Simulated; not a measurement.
# Geometry relaxation of Zr$_{3}$Si$_{2}$ (part 2 of 2)

Zr$_{3}$Si$_{2}$ (10 atoms in the cell); DFT LDA, scalar-relativistic, plane waves, PAW, no spin polarisation; cutoff 420 eV, 6×6×10 k-mesh, Gaussian smearing of 0.1 eV. The structure derives from a Materials Project entry.

### Output, continued
```
--- Per-component energies (eV) ---
  E_band       = -430.678863
  E_kinetic    = 2186.236452
  E_local      = -3849.913108  (includes V_loc(G=0)·N_el)
  E_nonlocal   = 612.659762
  E_hartree    = 1241.677655
  E_xc         = -1195.092754
  E_vxc        = -1349.111896  (∫ρ·V_xc dr)
  E_paw        = -19040.620508  (= ΣΔE_a)
  E_vpaw       = -513.905303  (= ΣTr[D̂ρ^β])
  E_aug_tail   = 0.000165  (compensation charges beyond the density's cutoff)
  E_ewald      = -6866.480084
  E_core_change = 2.559728  (= ΣΔE_core)
  E_smearing   = -0.034491  (= −TS)
  E_closure    = 0.000000  (closes the sum)
  Σ components = -26909.007184   (vs F -26909.007184, Δ=0.00e0)
--- Forces (eV/Å), atoms counted from 1 ---
  atom   1  Zr    -0.00083261    -0.00083261    -0.00000000
  atom   2  Zr     0.00083261     0.00083261     0.00000000
  atom   3  Zr     0.00083261    -0.00083261     0.00000000
  atom   4  Zr    -0.00083261     0.00083261    -0.00000000
  atom   5  Zr    -0.00000000     0.00000000     0.00000000
  atom   6  Zr     0.00000000     0.00000000    -0.00000000
  atom   7  Si    -0.00320001    -0.00320001     0.00000000
  atom   8  Si     0.00320001     0.00320001    -0.00000000
  atom   9  Si     0.00320001    -0.00320001    -0.00000000
  atom  10  Si    -0.00320001     0.00320001     0.00000000
  max |Σ_I F_I| component: 3.30e-17 eV/Å
--- Stress (GPa, compression-positive) ---
       -0.010559       0.000000       0.000000
        0.000000      -0.010559       0.000000
        0.000000       0.000000      -0.017987
  P = ⅓ Tr σ = -0.0130 GPa (-0.130 kbar)
--- Band table (eV; the first three rows and the last of 60) ---
  k-point 0: bands = ["-34.2902", "-34.2271", "-34.2270", "-34.2270", "-34.1377", "-34.0935", "-12.7422", "-12.7422", "-12.6164", "-12.5019", "-12.4419", "-12.4419", "-12.4363", "-12.3964", "-12.3434", "-12.3434", "-12.3419", "-12.2526", "-12.2327", "-12.2327", "-12.1473", "-12.0153", "-11.9596", "-11.9596", "3.5766", "5.0641", "6.9250", "6.9250", "9.1768", "10.2591", "10.5928", "10.5928", "10.7638", "11.0835", "11.4774", "11.6772", "12.5947", "12.6595", "12.6595", "13.1969", "13.1969", "13.2251", "13.5296", "13.8505", "14.7148", "14.9492", "15.1378", "15.1378", "15.6851", "16.0574", "16.2195", "16.2195", "16.3911", "16.5873"]
  k-point 1: bands = ["-34.2858", "-34.2259", "-34.2258", "-34.2258", "-34.1367", "-34.0958", "-12.7237", "-12.7237", "-12.6119", "-12.5186", "-12.4850", "-12.4850", "-12.4512", "-12.4309", "-12.3619", "-12.3487", "-12.3487", "-12.2505", "-12.1980", "-12.1980", "-12.1046", "-12.0404", "-11.9769", "-11.9769", "3.7002", "5.0508", "7.0020", "7.0020", "9.2854", "10.2576", "10.6594", "10.6594", "10.7049", "11.1563", "11.3915", "11.6061", "12.3790", "12.3790", "12.7042", "12.8254", "13.2058", "13.2474", "13.2474", "14.3076", "14.6512", "15.2246", "15.2246", "15.3025", "15.5531", "15.5531", "15.7320", "16.2260", "16.7057", "16.7057"]
  k-point 2: bands = ["-34.2736", "-34.2229", "-34.2228", "-34.2228", "-34.1339", "-34.1024", "-12.6737", "-12.6737", "-12.6001", "-12.5750", "-12.5750", "-12.5556", "-12.5530", "-12.4282", "-12.4139", "-12.3430", "-12.3430", "-12.2452", "-12.1463", "-12.1463", "-12.1034", "-12.0316", "-12.0272", "-12.0272", "4.0501", "5.0061", "7.2087", "7.2087", "9.6047", "10.1544", "10.5048", "10.7789", "10.7789", "10.9410", "11.3579", "11.4655", "11.9792", "11.9792", "12.5297", "13.0022", "13.1499", "13.1499", "13.4081", "13.6915", "14.7925", "14.7925", "15.2799", "15.3053", "15.3053", "16.0777", "16.2667", "16.2667", "16.2758", "16.4925"]
  k-point 59: bands = ["-34.2246", "-34.2246", "-34.2149", "-34.2149", "-34.1269", "-34.1269", "-12.8010", "-12.8010", "-12.6399", "-12.6399", "-12.5461", "-12.5461", "-12.4895", "-12.4895", "-12.3225", "-12.3225", "-12.3157", "-12.3157", "-12.3048", "-12.3048", "-12.0867", "-12.0867", "-12.0144", "-12.0144", "5.3047", "5.3047", "7.0872", "7.0872", "9.4352", "9.4352", "10.7305", "10.7305", "11.0702", "11.0702", "11.2057", "11.2057", "12.2319", "12.2319", "12.5407", "12.5407", "13.1003", "13.1003", "13.1450", "13.1450", "13.1631", "13.1631", "15.7396", "15.7396", "17.2884", "17.2884", "17.3329", "17.3329", "17.5096", "17.5096"]
--- Relaxed structure (5 steps of the walk, 4 accepted, 1 SCFs on fresh bases) ---
  F+E_penalty+E_count = -26909.00718416 eV   max|allowed force component| = 3.200e-3 eV/Å   (the final SCF, on the basis selected at the relaxed cell)
  cell:  # Å, volume = 178.1581 Å³
    - [7.019566667884679, 5.976580054811649e-35, 0.0]
    - [4.482435041108737e-35, 7.019566667884679, 0.0]
    - [0.0, 0.0, 3.615637638263577]
  atoms:
    - { symbol: Zr, position: [0.17483613112271484, 0.6748361311227149, 0.5000000000000001] }
    - { symbol: Zr, position: [0.8251638688772852, 0.3251638688772852, 0.5000000000000001] }
    - { symbol: Zr, position: [0.3251638688772852, 0.17483613112271484, 0.5000000000000001] }
    - { symbol: Zr, position: [0.6748361311227149, 0.8251638688772852, 0.5000000000000001] }
    - { symbol: Zr, position: [-1.1829983586044462e-20, -2.5186416667062278e-20, 0.0] }
    - { symbol: Zr, position: [0.5, 0.5, 0.0] }
    - { symbol: Si, position: [0.622283405512864, 0.12228340551286403, 0.0] }
    - { symbol: Si, position: [0.3777165944871361, 0.877716594487136, 0.0] }
    - { symbol: Si, position: [0.877716594487136, 0.622283405512864, 0.0] }
    - { symbol: Si, position: [0.12228340551286403, 0.3777165944871361, 0.0] }
```

### Trajectory as extended XYZ (Å, eV, eV/Å), 6 frames, from step=1 to step=6
```
10
Lattice="7.1028 0.0000 0.0000 0.0000 7.1028 0.0000 0.0000 0.0000 3.7137" Properties=species:S:1:pos:R:3:forces:R:3 step=1 energy=-26908.80191 pressure_GPa=-6.62
Zr    1.2364    4.7878    1.8569    0.0280   0.0280   0.0000
Zr    5.8664    2.3150    1.8569   -0.0280  -0.0280   0.0000
Zr    2.3150    1.2364    1.8569   -0.0280   0.0280   0.0000
Zr    4.7878    5.8664    1.8569    0.0280  -0.0280   0.0000
Zr    0.0000    0.0000    0.0000    0.0000   0.0000   0.0000
Zr    3.5514    3.5514    0.0000    0.0000   0.0000   0.0000
Si    4.4169    0.8655    0.0000    0.0720   0.0720   0.0000
Si    2.6859    6.2373    0.0000   -0.0720  -0.0720   0.0000
Si    6.2373    4.4169    0.0000   -0.0720   0.0720   0.0000
Si    0.8655    2.6859    0.0000    0.0720  -0.0720   0.0000
10
Lattice="6.8771 0.0000 0.0000 0.0000 6.8771 0.0000 0.0000 0.0000 3.5310" Properties=species:S:1:pos:R:3:forces:R:3 step=2 energy=-26908.63108 pressure_GPa=11.06 accepted=F
Zr    1.1949    4.6335    1.7655    0.0341   0.0341   0.0000
Zr    5.6822    2.2436    1.7655   -0.0341  -0.0341   0.0000
Zr    2.2436    1.1949    1.7655   -0.0341   0.0341   0.0000
Zr    4.6335    5.6822    1.7655    0.0341  -0.0341   0.0000
Zr    0.0000    0.0000    0.0000    0.0000   0.0000   0.0000
Zr    3.4385    3.4385    0.0000    0.0000   0.0000   0.0000
Si    4.2948    0.8563    0.0000   -0.2517  -0.2517   0.0000
Si    2.5823    6.0208    0.0000    0.2517   0.2517   0.0000
Si    6.0208    4.2948    0.0000    0.2517  -0.2517   0.0000
Si    0.8563    2.5823    0.0000   -0.2517   0.2517   0.0000
10
Lattice="7.0282 0.0000 0.0000 0.0000 7.0282 0.0000 0.0000 0.0000 3.6256" Properties=species:S:1:pos:R:3:forces:R:3 step=3 energy=-26909.00632 pressure_GPa=-0.75
Zr    1.2278    4.7419    1.8128    0.0051   0.0051   0.0000
Zr    5.8004    2.2863    1.8128   -0.0051  -0.0051   0.0000
Zr    2.2863    1.2278    1.8128   -0.0051   0.0051   0.0000
Zr    4.7419    5.8004    1.8128    0.0051  -0.0051   0.0000
Zr    0.0000    0.0000    0.0000    0.0000   0.0000   0.0000
Zr    3.5141    3.5141    0.0000    0.0000   0.0000   0.0000
Si    4.3739    0.8598    0.0000   -0.0010  -0.0010   0.0000
Si    2.6543    6.1684    0.0000    0.0010   0.0010   0.0000
Si    6.1684    4.3739    0.0000    0.0010  -0.0010   0.0000
Si    0.8598    2.6543    0.0000   -0.0010   0.0010   0.0000
10
Lattice="7.0202 0.0000 0.0000 0.0000 7.0202 0.0000 0.0000 0.0000 3.6146" Properties=species:S:1:pos:R:3:forces:R:3 step=4 energy=-26909.00879 pressure_GPa=0.01
Zr    1.2274    4.7374    1.8073   -0.0013  -0.0013   0.0000
Zr    5.7928    2.2827    1.8073    0.0013   0.0013   0.0000
Zr    2.2827    1.2274    1.8073    0.0013  -0.0013   0.0000
Zr    4.7374    5.7928    1.8073   -0.0013   0.0013   0.0000
Zr    0.0000    0.0000    0.0000    0.0000   0.0000   0.0000
Zr    3.5101    3.5101    0.0000    0.0000   0.0000   0.0000
Si    4.3687    0.8586    0.0000   -0.0054  -0.0054   0.0000
Si    2.6515    6.1616    0.0000    0.0054   0.0054   0.0000
Si    6.1616    4.3687    0.0000    0.0054  -0.0054   0.0000
Si    0.8586    2.6515    0.0000   -0.0054   0.0054   0.0000
10
Lattice="7.0196 0.0000 0.0000 0.0000 7.0196 0.0000 0.0000 0.0000 3.6156" Properties=species:S:1:pos:R:3:forces:R:3 step=5 energy=-26909.00880 pressure_GPa=0.00
Zr    1.2273    4.7371    1.8078   -0.0009  -0.0009   0.0000
Zr    5.7923    2.2825    1.8078    0.0009   0.0009   0.0000
Zr    2.2825    1.2273    1.8078    0.0009  -0.0009   0.0000
Zr    4.7371    5.7923    1.8078   -0.0009   0.0009   0.0000
Zr    0.0000    0.0000    0.0000    0.0000   0.0000   0.0000
Zr    3.5098    3.5098    0.0000    0.0000   0.0000   0.0000
Si    4.3682    0.8584    0.0000   -0.0033  -0.0033   0.0000
Si    2.6514    6.1612    0.0000    0.0033   0.0033   0.0000
Si    6.1612    4.3682    0.0000    0.0033  -0.0033   0.0000
Si    0.8584    2.6514    0.0000   -0.0033   0.0033   0.0000
10
Lattice="7.0196 0.0000 0.0000 0.0000 7.0196 0.0000 0.0000 0.0000 3.6156" Properties=species:S:1:pos:R:3:forces:R:3 step=6 energy=-26909.00718 pressure_GPa=-0.01
Zr    1.2273    4.7371    1.8078   -0.0008  -0.0008   0.0000
Zr    5.7923    2.2825    1.8078    0.0008   0.0008   0.0000
Zr    2.2825    1.2273    1.8078    0.0008  -0.0008   0.0000
Zr    4.7371    5.7923    1.8078   -0.0008   0.0008   0.0000
Zr    0.0000    0.0000    0.0000    0.0000   0.0000   0.0000
Zr    3.5098    3.5098    0.0000    0.0000   0.0000   0.0000
Si    4.3682    0.8584    0.0000   -0.0032  -0.0032   0.0000
Si    2.6514    6.1612    0.0000    0.0032   0.0032   0.0000
Si    6.1612    4.3682    0.0000    0.0032  -0.0032   0.0000
Si    0.8584    2.6514    0.0000   -0.0032   0.0032   0.0000
```

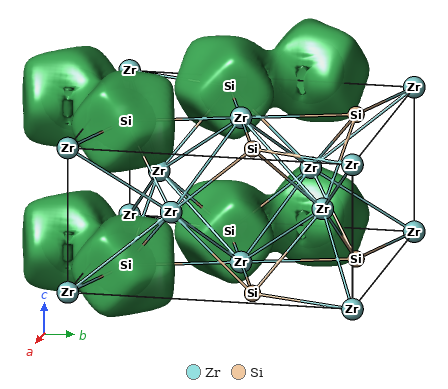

Isosurface of the ELF at 0.65 (green), seen slightly off an axis. Only the valence region is drawn (cores and ρ < 0.01 e/Å³ removed). Sticks mark near contacts. The outline is the cell set on symmetry axes. Along the contacts the grid gives the following. Zr–Si (2.71 Å): the ELF is about 0.30 at the midpoint; no shared pair; the contact is polar. The plotted fields are those of the smooth pseudo-waves, so they aren't physical inside the PAW spheres.

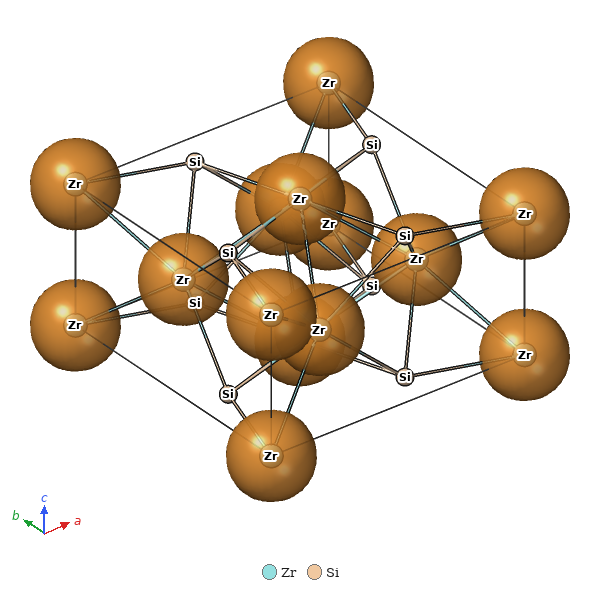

Isosurface of the valence pseudo-density at 0.6 e/Å³ (orange), seen at an oblique angle. Sticks mark near contacts. The outline is the cell set on symmetry axes. At this value the density breaks into separate islands; it holds about 55 % of the electrons treated as valence (semicore included). It is pinched off along the Si–Si (2.43 Å), Zr–Si (2.71 Å), Zr–Zr (3.16 Å) and Zr–Si (2.78 Å) contacts. On the grid the lowest density along these lines, outside the cores, is 0.43 e/Å³ (Si–Si, 2.43 Å), 0.3 e/Å³ (Zr–Si, 2.71 Å), 0.18 e/Å³ (Zr–Zr, 3.16 Å) and 0.27 e/Å³ (Zr–Si, 2.78 Å).

This output came from the following input.

### The input
```yaml
crystal:
  lattice:
    - [7.10277134, 0.0, 0.0]
    - [0.0, 7.10277134, 0.0]
    - [0.0, 0.0, 3.71373656]
  atoms:
    - { symbol: Zr, position: [0.17407467, 0.67407467, 0.5] }
    - { symbol: Zr, position: [0.82592533, 0.32592533, 0.5] }
    - { symbol: Zr, position: [0.32592533, 0.17407467, 0.5] }
    - { symbol: Zr, position: [0.67407467, 0.82592533, 0.5] }
    - { symbol: Zr, position: [0.0, 0.0, 0.0] }
    - { symbol: Zr, position: [0.5, 0.5, 0.0] }
    - { symbol: Si, position: [0.62185435, 0.12185435, 0.0] }
    - { symbol: Si, position: [0.37814565, 0.87814565, 0.0] }
    - { symbol: Si, position: [0.87814565, 0.62185435, 0.0] }
    - { symbol: Si, position: [0.12185435, 0.37814565, 0.0] }
basis:
  ecutwfc: 420
kpoints:
  mp_grid: { grid: [6, 6, 10] }
hamiltonian:
  xc: lda
scf:
  occupations: { method: gaussian, width: 0.1 }
output:
  forces: true
  stress: true
  eigenvalues: true
  write_density: true
  write_potential: true
  elf: true
  volumetric_format: npy
relax:
  adjacent_minimum: "off"
  f_tol: 0.005
  max_steps: 80
  cell: { stress_tol: 0.05 }
```

Command:
```bash
dft run input.yaml --threads 4 --pin off --max-ram 12288MiB --backend cpu --events-out ev --progress --plain --runs-dir out
```

### Key numbers

```csv
quantity,value
outcome,converged
space group (tolerance 0.01 Å),P4/mbm (127)
electrons treated,88
free energy,−26909.0072 eV
Fermi energy,13.821 eV
gap on the k-point mesh,none (metallic)
pressure,−0.01 GPa
final volume,178.16 Å³
largest force (length of the vector) at the end,0.005 eV/Å
final cell,"a = 7.020 Å, b = 7.020 Å, c = 3.616 Å, α = 90.00°, β = 90.00°, γ = 90.00°"
hardware,"4 threads of Oxide Virtual Turin-like (Zen 5), 32 GiB of memory available, shared host"
wall time,54 s (CPU time 3.3 min)
peak memory,0.93 GiB
```
